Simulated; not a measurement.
TiSe$_{2}$: several calculations on one system

### Relaxation

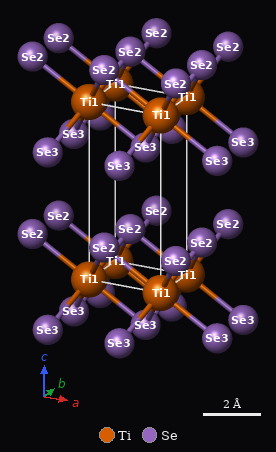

Crystalline TiSe$_{2}$ (set up in P-3m1), before the relaxation. Style: ball-and-stick. Shown: the cell of the calculation, slightly off an axis.

Computed with DFT LDA, scalar-relativistic, plane waves, PAW.

The input:
```yaml
crystal:
  lattice:
    - [3.55656693, 0.0, 0.0]
    - [-1.77828347, 3.08007731, 0.0]
    - [0.0, 0.0, 6.34762586]
  atoms:
    - { symbol: Ti, position: [0.0, 0.0, 0.0] }
    - { symbol: Se, position: [0.33333333, 0.66666667, 0.23992784] }
    - { symbol: Se, position: [0.66666667, 0.33333333, 0.76007216] }
basis:
  ecutwfc: 420
kpoints:
  mp_grid: { grid: [12, 12, 8] }
hamiltonian:
  xc: lda
scf:
  occupations: { method: gaussian, width: 0.1 }
output:
  forces: true
  stress: true
  eigenvalues: true
relax:
  adjacent_minimum: "off"
  f_tol: 0.005
  max_steps: 80
  cell: { stress_tol: 0.05 }
```

Run as
```bash
dft run input.yaml --threads 4 --pin off --max-ram 8192MiB --backend cpu --events-out ev --progress --plain --runs-dir out
```

What does the optimiser find from here?

Answer. Over 5 accepted moves (6 points after the start) the energy falls by 47.9 meV per atom. Largest force component: 0.25 eV/Å at the start, 0.00058 eV/Å at the end. Pressure: −5.02 GPa at the start and 0.01 GPa at the end. At 1 point the geometry stayed and the basis and grid were re-selected for the new cell (energy shift of 0.6 meV per atom at most each time). The largest moves relative to the cell, 0.15 Å, are those of Se2 and Se3. Se3 goes along −c. Ti stays in place. The volume changes by −14.6 %, with a = b 3.557 → 3.438 Å (−3.3 %), c 6.348 → 5.806 Å (−8.5 %). Some distances before and after: Ti1–Se2 2.557 → 2.511 Å. The space group stays P-3m1 (No. 164). The run took 24 s on 4 threads of Arm Neoverse V1, with other jobs on the host, peak memory 0.53 GiB.

After the run, drawn alike:

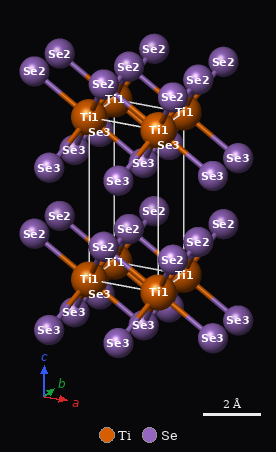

### Relaxation

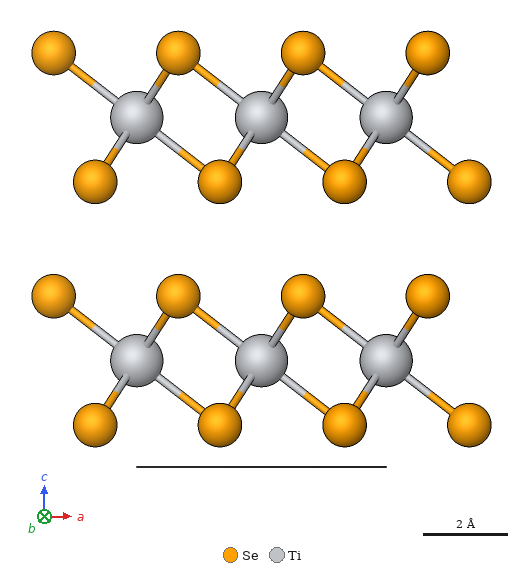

This is the input geometry for a relaxation of a slab of composition TiSe2 (cut from the P-3m1 phase). A ball-and-stick model of the 2 × 2 repeat of the cell, outlined in the plane, without the vacuum, seen along the b axis.

Case: (0 0 1) slab, atoms relaxed. The slab is the (0 0 1) face of TiSe2.

The calculation used DFT LDA, scalar-relativistic, plane waves, PAW.

Input file:
```yaml
crystal:
  lattice:
    - [3.4376632419, 0.0, 0.0]
    - [-1.718831621, 2.9771036972, 0.0]
    - [0.0, 0.0, 23.8826835493]
  atoms:
    - { symbol: Se, position: [0.6666666667, 0.3333333333, 0.3140350616] }
    - { symbol: Ti, position: [0.0, 0.0, 0.3784544078] }
    - { symbol: Se, position: [0.3333333333, 0.6666666667, 0.442873754] }
    - { symbol: Se, position: [0.6666666667, 0.3333333333, 0.557126246] }
    - { symbol: Ti, position: [0.0, 0.0, 0.6215455922] }
    - { symbol: Se, position: [0.3333333333, 0.6666666667, 0.6859649384] }
basis:
  ecutwfc: 420
kpoints:
  mp_grid: { grid: [12, 12, 1] }
hamiltonian:
  xc: lda
scf:
  occupations: { method: gaussian, width: 0.1 }
output:
  forces: true
  eigenvalues: true
relax:
  adjacent_minimum: "off"
  f_tol: 0.02
  max_steps: 60
efield:
  axis: 3
  dipole_correction: true
  ramp_width: 0.04
```

Run as
```bash
dft run input.yaml --threads 4 --pin off --max-ram 8192MiB --backend cpu --events-out ev --progress --plain --runs-dir out
```

What does the optimiser find from here?

Answer. The energy falls by 1.0 meV per cell of the calculation in 1 accepted move (2 points after the start). Largest force component: 0.074 eV/Å at the start, 0.014 eV/Å at the end. The line search rejected the trial step at point 1 of the run, counted from 0. The largest moves relative to the structure's centre, 0.026 Å, are those of Se1 and Se6. Se6 goes along the normal (+c). By element the largest moves are Se 0.026 Å, Ti 0.017 Å. The cell doesn't change. Some distances before and after: Se1–Ti2 2.511 → 2.517 Å.

### A change

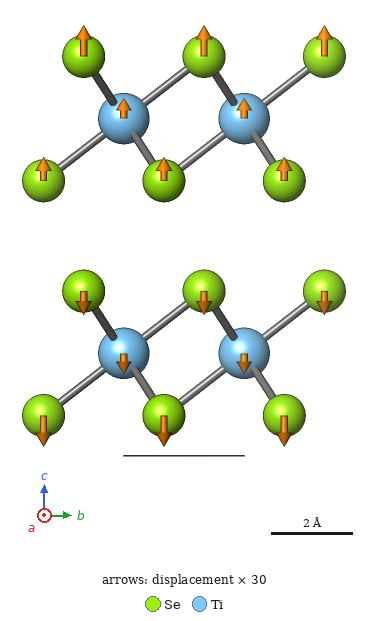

A (0 0 1) slab of TiSe2 as cut from the relaxed bulk. The orange arrows show how the atoms are displaced, magnified 30 times. The picture is a ball-and-stick view of the 2 × 1 repeat of the cell, outlined in the plane, without the vacuum, seen along the a axis.

Computed with DFT LDA, scalar-relativistic, plane waves, PAW. Set-up: plane-wave cutoff 420 eV; occupations gaussian; smearing width 0.1 eV; no spin polarisation. The k-mesh is chosen for each cell (12×12×6, 12×12×1).

Q: What was done to the structure, and with what result?

A: The atoms of the slab are relaxed at the bulk's in-plane cell. The surface energy (mean of the two faces) falls from 0.17 to 0.17 J/m². The top spacing, between the Se and Ti planes, goes from 1.54 to 1.55 Å (+0.6 %), the bottom one (Se to Ti) from 1.54 to 1.55 Å (+0.6 %). The work function of the top face goes from 5.57 to 5.58 eV. The lattice vectors keep their values. The largest moves relative to the structure's centre, 0.026 Å, are those of Se atoms. By element the largest moves are Se 0.026 Å, Ti 0.017 Å. Some distances before and after: Se–Ti 2.511 → 2.509 to 2.517 Å.
